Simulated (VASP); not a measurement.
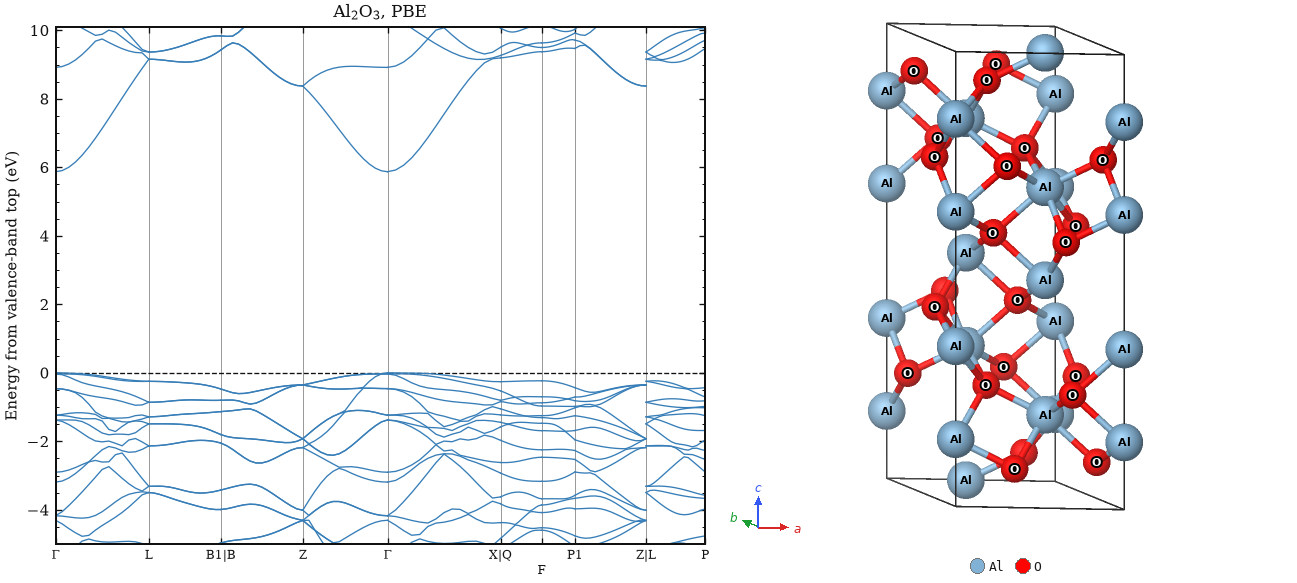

Band structure, beside the structure. Energies are counted from the top of the valence band.

The material is corundum-type Al2O3, space group R-3c, 10 atoms in the primitive cell; a = 4.806 Å, c = 13.114 Å (hexagonal axes).

Level of theory: PBE, VASP PAW PBE potentials, release 64 (Al, O), no spin polarisation, no spin-orbit coupling, 6×6×6 k mesh, 520 eV cutoff, Gaussian smearing of 0.02 eV; code VASP 6.6.1.

### Metal, semiconductor or insulator, and what is the gap?

An insulator. The gap along this path is 5.87 eV and direct: both edges lie at Γ.

### How many bands meet at the valence-band top?

The top valence level at Γ is a single band, not degenerate (spin aside). The next level lies only 0.03 eV lower.

### How much do the top valence band and the lowest conduction band disperse along the path?

The top valence band spans 0.6 eV and the lowest conduction band 3.8 eV.

LDA, GGA and most meta-GGA functionals understate gaps. The cell was derived from a database entry in an earlier step, so it needn't be the measured one. In reduced coordinates of the cell that was run, L is (0.5, 0, 0), B1 is (0.5, 0.234, −0.234), B is (0.766, 0.5, 0.234), Z is (0.5, 0.5, 0.5), X is (0.367, 0, −0.367), Q is (0.633, 0.367, 0), F is (0.5, 0.5, 0), P1 is (0.633, 0.633, 0.234) and P is (0.766, 0.367, 0.367).

Timing: the PBE band structure behind this (10 atoms in its input) needed 2 min on 4 MPI ranks of AMD EPYC 7R13 (Zen 3). Launch command: `mpirun -np 4 vasp_std > vasp.out`. The host was shared, so the time is rough.
